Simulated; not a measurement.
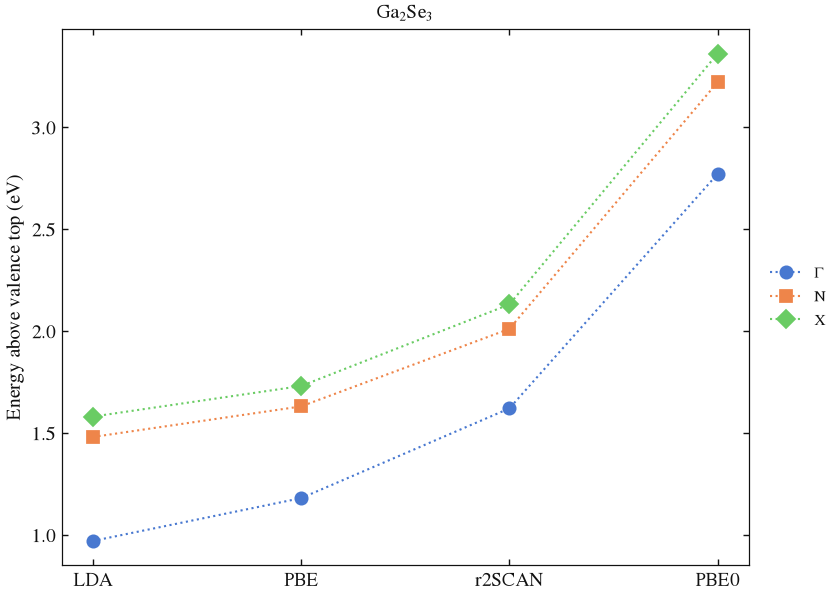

Lowest conduction level at each named k point, counted from the valence-band top at Γ, by several methods on one cell of Ga₂Se₃, space group Cc (No. 9), 10 atoms in the primitive cell, relaxed with r2SCAN; a = 6.80 Å, b = 6.80 Å, c = 6.69 Å, α = 99.09°, β = 99.09°, γ = 120.72°. All runs are without spin-orbit coupling and carry no moments. In reduced coordinates of the cell that was run, N is (0.5, 0, −0.5) and X is (0.5, −0.5, 0).

```csv
method,program,Γ (eV),N (eV),X (eV)
LDA,unnamed code,0.97,1.48,1.58
PBE,unnamed code,1.18,1.63,1.73
r2SCAN,unnamed code,1.62,2.01,2.13
PBE0,unnamed code,2.77,3.22,3.36
```

Estimate the HSE06 values. It was run as: HSE06, built-in PAW set, 4×4×2 k mesh, 420 eV cutoff, fixed occupations.

Answer. HSE06 screens off the long-range part of PBE0's exact exchange, so it lies between PBE and PBE0, here 0.66 eV under PBE0 at Γ. HSE06 gives 2.11 eV at Γ, 2.54 eV at N and 2.67 eV at X, which is +0.93 eV from PBE at Γ.

Does HSE06 shift these levels rigidly from PBE?

Answer. The shifts are +0.93 eV at Γ, +0.91 eV at N and +0.94 eV at X, and at points that aren't plotted +0.98 eV (Z), +0.97 eV (M) and +0.97 eV (I): over the named points that both runs hold, a spread of 0.07 eV on a mean of 0.95 eV, so one shift describes them well.

How do the methods rank at Γ?

Answer. From low to high: LDA 0.97, PBE 1.18, r2SCAN 1.62, HSE06 2.11, PBE0 2.77 eV.

Settings. LDA: built-in PAW set, 4×4×4 k mesh, 420 eV cutoff, fixed occupations. PBE: built-in PAW set, 4×4×4 k mesh, 420 eV cutoff, Fermi-Dirac smearing of 0.02 eV. r2SCAN: built-in PAW set, 4×4×4 k mesh, 500 eV cutoff, fixed occupations. PBE0: built-in PAW set, 4×4×2 k mesh, 420 eV cutoff, fixed occupations.

These are five of the 6 methods that were run on this cell. Spin-orbit coupling is left out, which matters for Se. The cell comes from a database of computed structures, and whether it is the stable form of this composition wasn't checked. LDA, r2SCAN, HSE06 and PBE0: the PAW data sets were made with another functional. LDA, GGA and most meta-GGA functionals understate gaps. HSE06 and PBE0: the k mesh is coarse, so the values aren't converged, least of all with exact exchange. In reduced coordinates of the cell that was run, Z is (0, 0, 0.5), M is (0.5, 0, 0) and I is (0.5, −0.5, 0.5).

Wall times with 10 atoms in the input: LDA single point, 29 s on 2 threads; PBE band structure, 50 s on 2 threads; r2SCAN single point, 52 s on 2 threads; HSE06 single point, 2.7 min on one NVIDIA H100 GPU, with 2 threads; PBE0 single point, 2.9 min on one NVIDIA H100 GPU, with 2 threads. They ran on 2 threads of AMD EPYC 7R13 (Zen 3), plus one NVIDIA H100 GPU for 2 of the runs. This isn't a like-for-like benchmark. The hosts were shared, so the times are rough. The program was a development build.
